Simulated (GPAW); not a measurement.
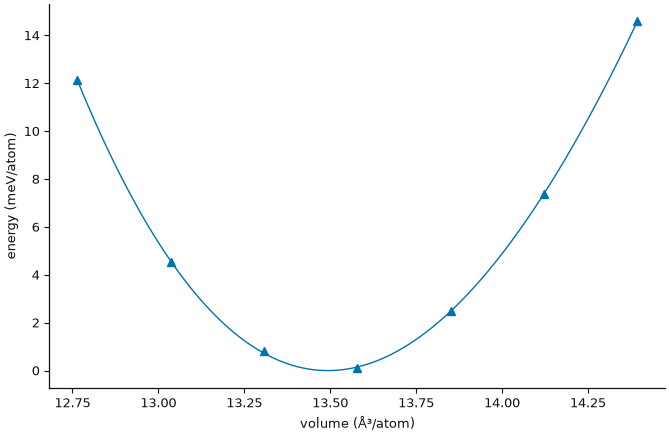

The figure shows the energy against volume.

How it was computed, with GPAW 26.7.0: PAW DFT in plane waves, on a grid or in atomic orbitals, no spin polarisation; energies at scaled volumes of the given cell, shape and fractions fixed, counted from the fit's minimum, third-order Birch-Murnaghan fit. Level: r2SCAN.

For which of these solids was it computed?
A. ZrPbO₃, Pm-3m (No. 221)
B. GaAs, Imm2 (No. 44)
C. CaF₂, Fm-3m (No. 225)

Answer. C, CaF₂: energy from 0.12 meV/atom to 14.58 meV/atom, V0 13.49 Å³/atom, B0 88.4 GPa. The others give: GaAs, energy from 0.05 meV/atom to 39.06 meV/atom, V0 18.65 Å³/atom, B0 79.9 GPa; ZrPbO₃, energy from 0.10 meV/atom to 68.47 meV/atom, V0 14.31 Å³/atom, B0 162 GPa.

For CaF₂, limits of the calculation: the fit and the printed pressures may not fully agree, or the minimum may lie near the end of the range.

For GaAs, limits of the calculation: the fit and the printed pressures may not fully agree, or the minimum may lie near the end of the range; the atomic fractions, and in a volume scan the shape, are frozen while scaling, which makes layered, chain and framework solids too stiff.

For ZrPbO₃, limits of the calculation: the fit and the printed pressures may not fully agree, or the minimum may lie near the end of the range; spin-orbit coupling left out, heavy elements.

Cost: 3 timed runs behind this (r2SCAN equation of state; inputs of 2 to 5 atoms) needed 8.3 to 20 min of wall time each, on one thread of various Arm Neoverse and Intel Xeon processors. The hosts were shared with other jobs, which can slow a run.
